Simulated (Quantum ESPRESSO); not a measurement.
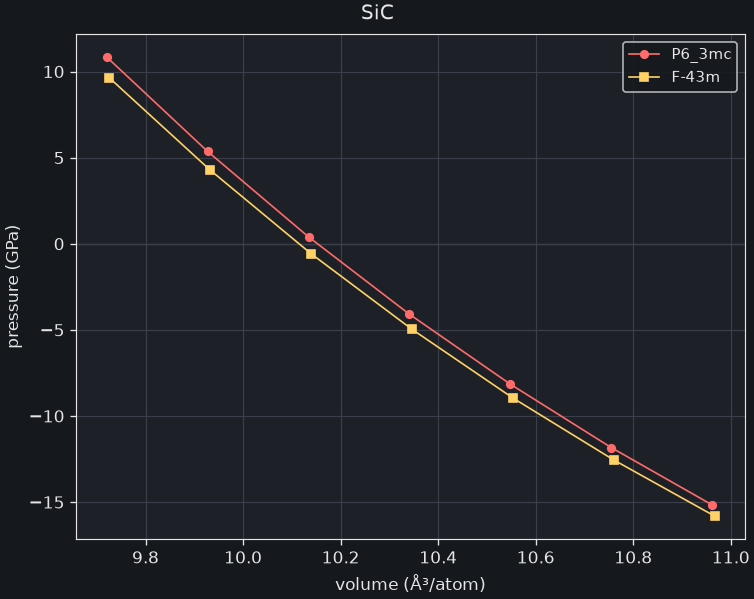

Calculation (Quantum ESPRESSO 7.5): plane-wave DFT, no spin polarisation; energies at scaled volumes of the given cell, shape and fractions fixed, counted from the fit's minimum, third-order Birch-Murnaghan fit. Level: LDA.

```tsv
setting	value
occupations	Fermi–Dirac
smearing width	0.05 eV
```

Pressure against volume, with one curve for each structure, for SiC.

Settings that differ: P6_3mc: density cutoff 4900 eV, wave cutoff 612 eV, k mesh 10×10×5, potentials GBRV-1.5-LDA; F-43m: density cutoff 4460 eV, wave cutoff 1120 eV, k mesh 10×10×10, potentials PseudoDojo-0.4.1-SR-LDA-standard.

The fitted equilibrium volumes, smallest first, are F-43m 10.117, P6_3mc 10.158 Å³/atom. The fitted bulk moduli, smallest first, are F-43m 228.2, P6_3mc 228.9 GPa. For P6_3mc, the pressure falls from 10.84 GPa at volume 9.72 Å³/atom to −15.16 GPa at 10.96 Å³/atom, and changes sign near 10.15 Å³/atom. For F-43m, the pressure falls from 9.65 GPa at volume 9.73 Å³/atom to −15.81 GPa at 10.97 Å³/atom, and changes sign near 10.11 Å³/atom.

Limits of the calculation: the atomic fractions, and in a volume scan the shape, are frozen while scaling, which makes layered, chain and framework solids too stiff.

Input of one of the runs behind the figure:
```
&CONTROL
  calculation = 'scf'
  prefix = 'pwscf'
  outdir = './tmp'
  pseudo_dir = './pseudo'
  tprnfor = .true.
  tstress = .true.
  disk_io = 'nowf'
/
&SYSTEM
  ibrav = 0
  nat = 2
  ntyp = 2
  ecutwfc = 82
  nbnd = 9
  occupations = 'smearing'
  smearing = 'fd'
  degauss = 0.00367493
/
&ELECTRONS
  conv_thr = 4d-10
  electron_maxstep = 120
  mixing_beta = 0.5
/
ATOMIC_SPECIES
Si    28.0850 Si.upf
C     12.0110 C.upf
CELL_PARAMETERS angstrom
   0.0000000000    2.1790000000    2.1790000000
   2.1790000000    0.0000000000    2.1790000000
   2.1790000000    2.1790000000    0.0000000000
ATOMIC_POSITIONS crystal
Si     0.0000000000    0.0000000000    0.0000000000
C      0.7500000000    0.7500000000    0.7500000000
K_POINTS automatic
10 10 10 0 0 0
```

Run as:
```bash
OMP_NUM_THREADS=1 pw.x -in pw.in > pw.out
```

Run times: of two timed runs behind this (LDA equation of state; inputs of 2 to 4 atoms), the shorter took 1.7 min of wall time and the longer 1.8 min, on one thread of Arm Neoverse V1 or Intel Xeon at 2.7 GHz. The hosts were shared with other jobs.
